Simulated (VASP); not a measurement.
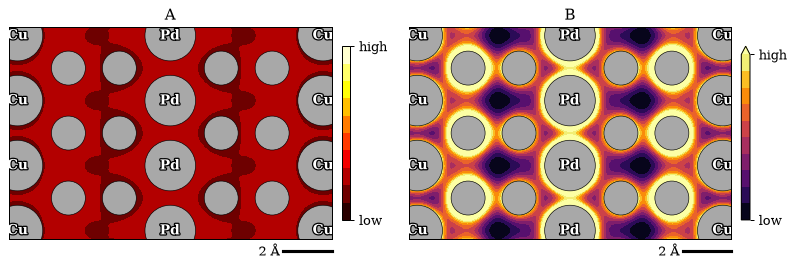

CuPd: 2 fields on the (11̄0) plane of the conventional cell, with unlabelled colour scales. Grey discs cover the atomic cores.

Space group R-3m; a cell that goes back to a database of computed crystals (as listed there, or changed since), not necessarily the ambient phase.

These are results of Kohn-Sham DFT of a periodic cell, PBEsol, VASP PAW PBE potentials, recommended in VASP 6.6.1, not measurements.

```
Cu Pd
1.0
     2.68285    0.00000    0.00000
    -1.34143    2.32342    0.00000
     0.00000    0.00000   12.61871
Cu Pd
3 3
Direct
  0.00000 0.00000 0.00000
  0.66667 0.33333 0.33333
  0.33333 0.66667 0.66667
  0.33333 0.66667 0.16667
  0.00000 0.00000 0.50000
  0.66667 0.33333 0.83333
```

### The panels show electron localisation function and valence pseudo-density in some order. Assign them.

Panel A: electron localisation function. Panel B: valence pseudo-density. From the grid: Cu–Cu (2.68 Å): ρ at the midpoint is about 0.21 e/Å³; the ELF is about 0.20 at the midpoint; no shared electron pair shows on this line. Pd–Pd (2.68 Å): ρ at the midpoint is about 0.33 e/Å³; the ELF is about 0.25 at the midpoint: no shared electron pair shows on this line.

Run time: the PBEsol single point behind this (2 atoms in its input) took 11 min on one MPI rank of Intel Xeon Platinum 8488C (Sapphire Rapids). Launch command: `mpirun -np 1 vasp_std > vasp.out`. The host was shared with other jobs.
